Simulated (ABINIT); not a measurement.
# SiC (Moissanite) (P6_3mc) in ABINIT: convergence with tolvrs

Aim: find how far tolvrs must go before the results for SiC (Moissanite) settle, at PBEsol. This setting moves, with any that are tied to it; all else stays.

Program: ABINIT 10.8.3 (patched build). These are calculated values, not measurements. Logs are shortened: lines on timing, memory, paths and dates and some standing lists are left out, and cuts for length are marked. The log counts tension as positive stress, the text compression.

**1. Starting point**

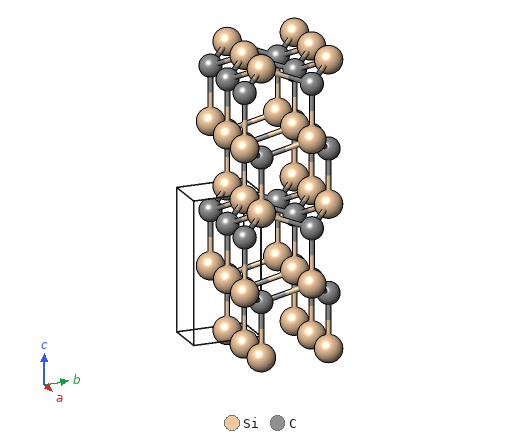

The structure, seen slightly off an axis (silicon light orange, carbon grey).

**2. With tolvrs 0.01**

Contents of run.abi:

```
# Pseudopotentials
pp_dirpath "./"
pseudos "Si.GGA_PBE-JTH.xml, C.GGA_PBE-JTH.xml"

# Structure
acell 3*1.0
rprim
     5.8127975593     0.0000000000     0.0000000000
    -2.9063987797     5.0340303534     0.0000000000
     0.0000000000     0.0000000000     9.5393374771
ntypat 2
znucl 14 6
natom 4
typat 1 1 2 2
xcart
     2.9063987800     1.6780101176     4.7696687386
    -0.0000000003     3.3560202358     0.0000000000
     2.9063987800     1.6780101176     8.4423136672
    -0.0000000003     3.3560202358     3.6726449287

# Plane-wave basis
ecut 517.016339 eV
pawecutdg 38.0
pawxcdev 0

# k points
kptopt 1
ngkpt 10 10 5
nshiftk 1
shiftk 0.0 0.0 0.0

# Exchange and correlation
ixc -116133

# Bands and occupations
nband 12
occopt 4
tsmear 0.00183747

# SCF cycle
nstep 100
tolvrs 0.01

# Output
iomode 3
prtwf 0
prtden 0
prteig 0
prtebands 0
enunit 1
```

Potentials or basis: JTH PAW PBE v2.0.

The run is started by

```sh
abinit run.abi > log 2>&1
```

run.abo:

```text
.Version 10.8.3 of ABINIT
 Symmetries : space group P6_3 m c (#186); Bravais hP (primitive hexag.)
================================================================================
 Values of the parameters that define the memory need of the present run
     intxc =       0    ionmov =       0      iscf =      17    lmnmax =       8
     lnmax =       4     mgfft =      40  mpssoang =       2    mqgrid =    3001
     natom =       4  nloc_mem =       2    nspden =       1   nspinor =       1
    nsppol =       1      nsym =      12    n1xccc =       1    ntypat =       2
    occopt =       4   xclevel =       2
       mpw =        1118          nfft =       23040          nkpt =          42
 PAW method is used; the additional fine FFT grid is defined by:
   mgfftf=        54    nfftf =     69984
================================================================================
================================================================================

--------------------------------------------------------------------------------
------------- Echo of variables that govern the present computation ------------
--------------------------------------------------------------------------------
 -outvars: echo values of preprocessed input variables --------
            acell      1.0000000000E+00  1.0000000000E+00  1.0000000000E+00 Bohr
              amu      2.80855000E+01  1.20110000E+01
             ecut      1.90000000E+01 Hartree
           enunit           1
              ixc     -116133
         kptrlatt       10    0    0      0   10    0      0    0    5
          kptrlen      4.76966874E+01
            natom           4
            nband          12
            ngfft          24      24      40
          ngfftdg          36      36      54
             nkpt          42
            nstep         100
             nsym          12
           ntypat           2
           occopt           4
        pawecutdg      3.80000000E+01 Hartree
         pawxcdev           0
           prtden           0
        prtebands           0
           prteig           0
            prtwf           0
            rprim      5.8127975593E+00  0.0000000000E+00  0.0000000000E+00
                      -2.9063987797E+00  5.0340303534E+00  0.0000000000E+00
                       0.0000000000E+00  0.0000000000E+00  9.5393374771E+00
          spgroup         186
           tolvrs      1.00000000E-02
           tsmear      1.83747000E-03 Hartree
            typat      1  1  2  2
           useylm           1
           xangst      1.5379999990E+00  8.8796471340E-01  2.5239999983E+00
                       8.8196240839E-12  1.7759294268E+00  0.0000000000E+00
                       1.5379999990E+00  8.8796471340E-01  4.4674799969E+00
                       8.8196240839E-12  1.7759294268E+00  1.9434799987E+00
            xcart      2.9063987797E+00  1.6780101178E+00  4.7696687386E+00
                       1.6666674052E-11  3.3560202356E+00  0.0000000000E+00
                       2.9063987797E+00  1.6780101178E+00  8.4423136672E+00
                       1.6666674052E-11  3.3560202356E+00  3.6726449287E+00
             xred      6.6666666668E-01  3.3333333333E-01  5.0000000000E-01
                       3.3333333334E-01  6.6666666667E-01  0.0000000000E+00
                       6.6666666668E-01  3.3333333333E-01  8.8500000000E-01
[... 139 lines left out ...]
    1     -0.00000000000000    -0.00000000000000     0.01444533976614
    2     -0.00000000000000     0.00000000000000     0.01444533976614
    3     -0.00000000000000    -0.00000000000000    -0.01444533976614
    4      0.00000000000000     0.00000000000000    -0.01444533976614
 frms,max,avg= 8.3400208E-03 1.4445340E-02   0.000E+00  0.000E+00  1.731E-04 h/b

 cartesian forces (eV/Angstrom) at end:
    1     -0.00000000000000    -0.00000000000000     0.74280923667660
    2     -0.00000000000000     0.00000000000000     0.74280923667660
    3     -0.00000000000000    -0.00000000000000    -0.74280923667660
    4      0.00000000000000     0.00000000000000    -0.74280923667660
 frms,max,avg= 4.2886111E-01 7.4280924E-01   0.000E+00  0.000E+00  8.903E-03 e/A
 length scales=  1.000000000000  1.000000000000  1.000000000000 bohr
              =  0.529177210544  0.529177210544  0.529177210544 angstroms
 Fermi (or HOMO) energy (eV) =   9.09832   Average Vxc (eV)= -11.61214
 Eigenvalues (   eV  ) for nkpt=  42  k points:
 kpt#   1, nband= 12, wtk=  0.00200, kpt=  0.0000  0.0000  0.0000 (reduced coord)
  -7.77802   -4.23960   -0.78935    6.41940    6.41943    7.71786    7.71793    7.98856
  12.54228   13.91577   14.40980   14.42455
 prteigrs : prtvol=0 or 1, do not print more k-points.

--- !EnergyTerms
iteration_state     : {dtset: 1, }
comment             : Components of total free energy in Hartree
kinetic             :  1.01170258271465E+01
hartree             :  2.34307628049960E+00
xc                  : -9.17118042042553E+00
Ewald energy        : -2.08945946025903E+01
psp_core            :  1.04396187200192E+00
local_psp           : -8.04674734407221E+00
PAW spherical_terms :  5.15655172852454E+00
internal            : -1.94519066589155E+01
'-kT*entropy'       :  4.83525515978693E-16
total_energy        : -1.94519066589155E+01
total_energy_eV     : -5.29313345316520E+02
...

--- !EnergyTermsDC
iteration_state     : {dtset: 1, }
comment             : '"Double-counting" decomposition of free energy'
band_energy         :  1.03731736334943E+00
Ewald energy        : -2.08945946025903E+01
psp_core            :  1.04396187200192E+00
xc_dc               : -3.39752667468728E+00
PAW spherical_terms :  2.75484465608930E+00
internal            : -1.94559973858370E+01
'-kT*entropy'       :  4.83525515978693E-16
total_energy_dc     : -1.94559973858370E+01
total_energy_dc_eV  : -5.29424659666806E+02
...

--- !EnergyTermsWithPAWCore
iteration_state     : {dtset: 1, }
comment             : 'Components of total free energy, including PAW core contributions'
Total energy        : -6.54947982736441E+02
Total energy DC     : -6.54952073463362E+02
Total energy (eV)   : -1.78220425292674E+04
Total energy DC (eV): -1.78221538436177E+04
...

 Cartesian components of stress tensor (hartree/bohr^3)
  sigma(1 1)= -4.03582372E-05  sigma(3 2)=  0.00000000E+00
  sigma(2 2)= -4.03582372E-05  sigma(3 1)=  0.00000000E+00
  sigma(3 3)=  1.26875703E-04  sigma(2 1)=  3.67457204E-14

-Cartesian components of stress tensor (GPa)         [Pressure= -4.5268E-01 GPa]
- sigma(1 1)= -1.18738033E+00  sigma(3 2)=  0.00000000E+00
- sigma(2 2)= -1.18738033E+00  sigma(3 1)=  0.00000000E+00
- sigma(3 3)=  3.73281205E+00  sigma(2 1)=  1.08109642E-09

== END DATASET(S) ==============================================================
================================================================================

 -outvars: echo values of variables after computation  --------
            acell      1.0000000000E+00  1.0000000000E+00  1.0000000000E+00 Bohr
           etotal     -1.9455997386E+01
            fcart     -5.3363759282E-26 -4.4502727803E-26  1.4445339766E-02
                      -2.9646532934E-26  2.3963007278E-26  1.4445339766E-02
                      -5.9293065868E-27 -1.7116433770E-26 -1.4445339766E-02
                       8.8939598803E-26  3.7656154295E-26 -1.4445339766E-02
            rprim      5.8127975593E+00  0.0000000000E+00  0.0000000000E+00
                      -2.9063987797E+00  5.0340303534E+00  0.0000000000E+00
                       0.0000000000E+00  0.0000000000E+00  9.5393374771E+00
           strten     -4.0358237238E-05 -4.0358237224E-05  1.2687570279E-04
                       0.0000000000E+00  0.0000000000E+00  3.6745720391E-14
           xangst      1.5379999990E+00  8.8796471340E-01  2.5239999983E+00
                       8.8196240839E-12  1.7759294268E+00  0.0000000000E+00
                       1.5379999990E+00  8.8796471340E-01  4.4674799969E+00
                       8.8196240839E-12  1.7759294268E+00  1.9434799987E+00
             xred      6.6666666668E-01  3.3333333333E-01  5.0000000000E-01
                       3.3333333334E-01  6.6666666667E-01  0.0000000000E+00
                       6.6666666668E-01  3.3333333333E-01  8.8500000000E-01
                       3.3333333334E-01  6.6666666667E-01  3.8500000000E-01
 Calculation completed.
```

It took 11 s on 1 thread of Arm Neoverse V2, shared host; peak memory 0.1 GiB.

Results:

```
Free energy                                           : -529.4247 eV
Pressure                                              : -0.5 GPa
Largest force                                         : 0.743 eV/Å
Band gap on the k mesh                                : 2.33 eV, indirect (least direct gap 3.97 eV)
Valence electrons inside the program's atomic spheres : Si 1.67; C 2.56
```

**3. With tolvrs 0.001**

Edit run.abi of step 2 so:

```diff
@@ -41,3 +41,3 @@
 nstep 100
-tolvrs 0.01
+tolvrs 0.001
```

Potentials or basis: JTH PAW PBE v2.0.

The run is started by

```sh
abinit run.abi > log 2>&1
```

Wall time 12 s (1 thread of Arm Neoverse V2, shared host); peak memory 0.1 GiB.

It converged, with:

* Free energy: -529.4257 eV
* Pressure: -0.7 GPa
* Largest force: 0.735 eV/Å
* Band gap on the k mesh: 2.33 eV, indirect (least direct gap 3.98 eV)
* Valence electrons inside the program's atomic spheres: Si 1.67; C 2.57

**4. With tolvrs 0.0001**

Edit run.abi of step 3 so:

```diff
@@ -41,3 +41,3 @@
 nstep 100
-tolvrs 0.001
+tolvrs 0.0001
```

The run is started by

```sh
abinit run.abi > log 2>&1
```

Run time: 14 s. Hardware: 1 thread of Arm Neoverse V2, shared host; peak memory 0.1 GiB.

It converged, with:

| Quantity | Value |
| --- | --- |
| Free energy | -529.4260 eV |
| Pressure | -0.1 GPa |
| Largest force | 0.737 eV/Å |
| Band gap on the k mesh | 2.33 eV, indirect (least direct gap 3.97 eV) |
| Valence electrons inside the program's atomic spheres | Si 1.67; C 2.56 |

**5. With tolvrs 1e-05**

Edit run.abi of step 4 so:

```diff
@@ -41,3 +41,3 @@
 nstep 100
-tolvrs 0.0001
+tolvrs 1.0e-5
```

The run is started by

```sh
abinit run.abi > log 2>&1
```

Wall time 16 s (1 thread of Arm Neoverse V2, shared host); peak memory 0.1 GiB.

The run converged. Its results:

- Free energy: -529.4260 eV
- Pressure: -0.2 GPa
- Largest force: 0.737 eV/Å
- Band gap on the k mesh: 2.33 eV, indirect (least direct gap 3.98 eV)
- Valence electrons inside the program's atomic spheres: Si 1.67; C 2.56

**6. With tolvrs 1e-06**

Edit run.abi of step 5 so:

```diff
@@ -41,3 +41,3 @@
 nstep 100
-tolvrs 1.0e-5
+tolvrs 1.0e-6
```

Potentials or basis: JTH PAW PBE v2.0.

The run is started by

```sh
abinit run.abi > log 2>&1
```

Wall time 18 s (1 thread of Arm Neoverse V2, shared host); peak memory 0.1 GiB.

It converged, with:

```
Free energy                                           : -529.4260 eV
Pressure                                              : -0.2 GPa
Largest force                                         : 0.738 eV/Å
Band gap on the k mesh                                : 2.33 eV, indirect (least direct gap 3.98 eV)
Valence electrons inside the program's atomic spheres : Si 1.67; C 2.56
```

**7. With tolvrs 1e-08**

Edit run.abi of step 6 so:

```diff
@@ -41,3 +41,3 @@
 nstep 100
-tolvrs 1.0e-6
+tolvrs 1.0e-8
```

The run is started by

```sh
abinit run.abi > log 2>&1
```

It took 23 s on 1 thread of Arm Neoverse V2, shared host; peak memory 0.1 GiB.

It converged, with:

```
Free energy                                           : -529.4260 eV
Pressure                                              : -0.2 GPa
Largest force                                         : 0.738 eV/Å
Band gap on the k mesh                                : 2.33 eV, indirect (least direct gap 3.98 eV)
Valence electrons inside the program's atomic spheres : Si 1.67; C 2.56
```

**8. With tolvrs 1e-10**

Edit run.abi of step 7 so:

```diff
@@ -41,3 +41,3 @@
 nstep 100
-tolvrs 1.0e-8
+tolvrs 1.0e-10
```

The run is started by

```sh
abinit run.abi > log 2>&1
```

It took 27 s on 1 thread of Arm Neoverse V2, shared host; peak memory 0.1 GiB.

Results (log left out):

```yaml
Free_energy: -529.4260 eV
Pressure: -0.2 GPa
Largest_force: 0.738 eV/Å
Band_gap_on_the_k_mesh: 2.33 eV, indirect (least direct gap 3.98 eV)
Valence_electrons_inside_the_program's_atomic_spheres: Si 1.67; C 2.56
```

**9. With tolvrs 1e-13**

Edit run.abi of step 8 so:

```diff
@@ -41,3 +41,3 @@
 nstep 100
-tolvrs 1.0e-10
+tolvrs 1.0e-13
```

Potentials or basis: JTH PAW PBE v2.0.

The run is started by

```sh
abinit run.abi > log 2>&1
```

Run time: 44 s. Hardware: 1 thread of Arm Neoverse V2, shared host; peak memory 0.1 GiB.

The run converged. Its results:

```yaml
Free_energy: -529.4260 eV
Pressure: -0.2 GPa
Largest_force: 0.738 eV/Å
Band_gap_on_the_k_mesh: 2.33 eV, indirect (least direct gap 3.98 eV)
Valence_electrons_inside_the_program's_atomic_spheres: Si 1.67; C 2.56
```

**10. Summary**

```csv
tolvrs,energy less the tightest run (meV/atom),pressure (GPa),largest force (eV/Å),gap on the mesh (eV),SCF cycles,CPU time (s),peak memory (GiB)
0.01,0.34,-0.45,0.743,2.326,4,11,0.1
0.001,0.07,-0.68,0.735,2.335,5,12,0.1
0.0001,0.01,-0.10,0.737,2.331,6,14,0.1
1e-05,0.00,-0.21,0.737,2.333,7,16,0.1
1e-06,0.00,-0.18,0.738,2.332,8,18,0.1
1e-08,0.00,-0.18,0.738,2.332,11,23,0.1
1e-10,0.00,-0.18,0.738,2.332,13,27,0.1
1e-13,0.00,-0.18,0.738,2.332,22,44,0.1
```

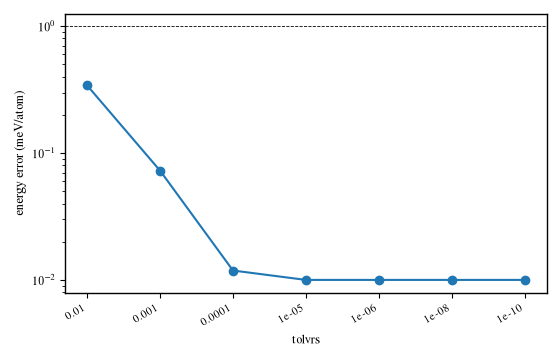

Size of the energy error against the tightest run, which is left out; errors under 0.01 meV/atom are drawn at 0.01, and the dashed line marks 1 meV/atom.

Against the tightest run, the energy stays within 1 meV/atom from 0.01 on; the pressure stays within 0.1 GPa from 0.0001 on; the largest force stays within 0.005 eV/Å from 0.01 on; the gap on the mesh stays within 0.01 eV from 0.01 on. The tightest run that finished is the yardstick and may itself not be fully converged.

Caveats: the PAW data sets were made with another functional, which shifts forces and pressure a little; an odd mesh through Γ misses points on the zone boundary, where band edges often lie.
